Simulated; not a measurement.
Input file:

```
crystal:
  lattice:
    - [-2.063, 2.063, 7.173]
    - [2.063, -2.063, 7.173]
    - [2.063, 2.063, -7.173]
  atoms:
    - { symbol: Th, position: [0.75, 0.25, 0.5] }
    - { symbol: Th, position: [0.0, 0.0, 0.0] }
    - { symbol: Si, position: [0.5835, 0.5835, 0.0] }
    - { symbol: Si, position: [0.3335, 0.8335, 0.5] }
    - { symbol: Si, position: [0.1665, 0.6665, 0.5] }
    - { symbol: Si, position: [0.4165, 0.4165, 0.0] }
hamiltonian:
  xc: pbe
  pseudopotentials: { kind: paw }
kpoints:
  mp_grid: { grid: [9, 9, 9] }
scf:
  occupations: { method: fermi_dirac, width: 0.05 }
output:
  forces: true
  stress: true
  eigenvalues: true
  write_density: true
  write_potential: true
  elf: true
  volumetric_format: npy
```

Launched as:

```sh
dft run input.yaml --threads 2 --pin off --max-ram 5120MiB --backend cpu --events-out ev --progress --plain --runs-dir out
```

Below, planes, directions and counts refer to the conventional cell (a = 4.13 Å, b = 4.13 Å, c = 14.35 Å, α = 90.00°, β = 90.00°, γ = 90.00°).

Space group I4₁/amd.

Level of theory: Kohn-Sham DFT of a periodic cell, PBE, built-in PAW.

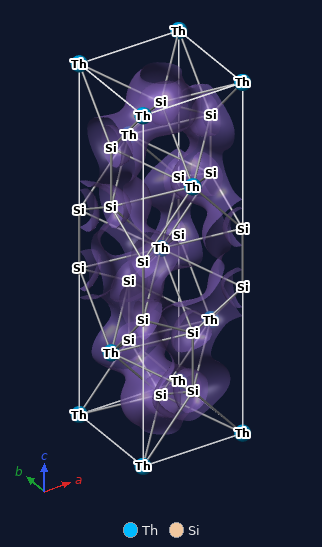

ThSi$_{2}$. Isosurface of the electron localisation function at 0.6 (purple), seen at an oblique angle. Core shells and regions of very low density are left out. Sticks mark near contacts.

Core electrons are frozen (PAW), and the valence fields are smoothed inside the atomic spheres.

Identify the bonds, lone pairs and shells in this picture.

Answer. The surface consists of one network that runs through the whole crystal, counted in one cell of 12 atoms. Any copies at cell faces, edges or corners count once. Along the contacts the grid gives the following. Si–Si (2.38 Å): the ELF peaks at about 0.75 between the atoms. Th–Si (3.15 Å): the ELF peaks at about 0.70 in the valence shell of Si, 0.9 Å from its nucleus, and drops to about 0.20 between the two atoms.

Metal or insulator at this level of theory?

Answer. It has no gap at the Fermi level at this level of theory.

Time and hardware: the PBE single point behind this (6 atoms in its input) took 13 s of wall time on 2 threads of Arm Neoverse V1, with a peak memory of 0.52 GiB. The host was shared with other jobs. The program was a development build.
